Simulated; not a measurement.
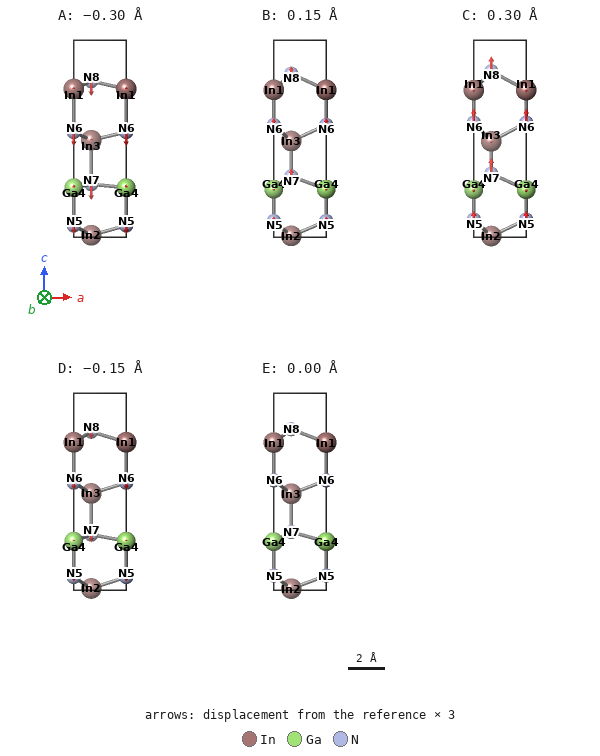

A scan of solid In3GaN4 (P3m1): a normal mode at the zone centre is frozen in with the cell fixed, the amplitude being the largest displacement of an atom. The picture is a ball-and-stick view of the cell of the calculation, repeated 1 × 1 × 1 with one cell outlined, seen along the b axis. Red arrows: displacements from the reference.

All numbers below come from DFT PBEsol, scalar-relativistic, plane waves, PAW. Set-up: plane-wave cutoff 420 eV; k-point mesh 12 × 12 × 4; occupations gaussian; smearing width 0.15 eV; no spin polarisation. Energies (free energies at the smearing named) are counted from the relaxed crystal.

> Order these geometries by energy, lowest first.

Lowest first: E (the amplitude 0.00 Å, 0.00 eV/cell), D (the amplitude −0.15 Å, 0.35 eV/cell), B (the amplitude 0.15 Å, 0.56 eV/cell), A (the amplitude −0.30 Å, 1.07 eV/cell), C (the amplitude 0.30 Å, 2.89 eV/cell). Over the whole scan: the harmonic wavenumber of the mode is 472 cm⁻¹, a stable vibration. Of the computed points the lowest is at the amplitude 0.00 Å, 0.00 eV/cell. The end points stand at 1.07 eV/cell (−0.30 Å) and 2.89 eV/cell (0.30 Å). The well is lopsided: at ±0.3000 Å the energy is 2.7 times higher on the positive side. At the highest point the shortest interatomic distance is 1.71 Å, against 1.93 Å in the reference. The distortion keeps the space group P3m1.

Wall times, where recorded: PBEsol single point (10 runs, 8 atoms), 16 to 24 s each; PBEsol phonon run, 9.4 min. They ran on 2 threads of Arm Neoverse V1. Launch command: `dft run input.yaml --threads 2 --pin off --max-ram 5120MiB --backend cpu --events-out ev --progress --plain --runs-dir out`. The times give a sense of scale, and aren't a controlled comparison. The hosts were shared with other jobs. The program was a development build.
